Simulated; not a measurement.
The cell of RbH in space group Fm-3m. Origin of the cell: coordinates from a relaxation with DFT LDA, scalar-relativistic, plane waves, PAW.

```
Rb H
1.0
     5.79064    0.00000    0.00000
     0.00000    5.79064    0.00000
     0.00000    0.00000    5.79064
Rb H
4 4
Direct
  0.00000 0.00000 0.00000
  0.00000 0.50000 0.50000
  0.50000 0.00000 0.50000
  0.50000 0.50000 0.00000
  0.50000 0.00000 0.00000
  0.50000 0.50000 0.50000
  0.00000 0.00000 0.50000
  0.00000 0.50000 0.00000
```

Take as void every point where the procrystal density (the sum of the densities of spherically averaged neutral Hartree-Fock atoms) is below 0.007 e/bohr³. From Rb on the atoms have core potentials, so only their outer electrons count. What do the voids look like?

The voids take about 42 % of the cell (81 Å³ of 194.2 Å³) and are bounded by about 180 Å² of surface per cell. Where they connect, they form a three-dimensional network.

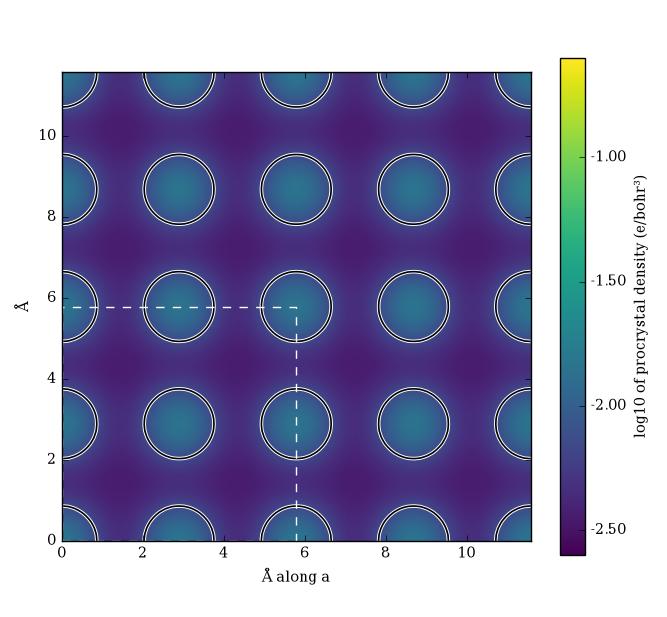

The procrystal density on the section z = 0.250 (parallel to a and b; the dashed line is one cell); the black line bounds the voids.

Timing: the LDA cell relaxation behind this (2 atoms in its input) needed 2.6 s of wall time on one thread (processor not recorded). The program was a development build.
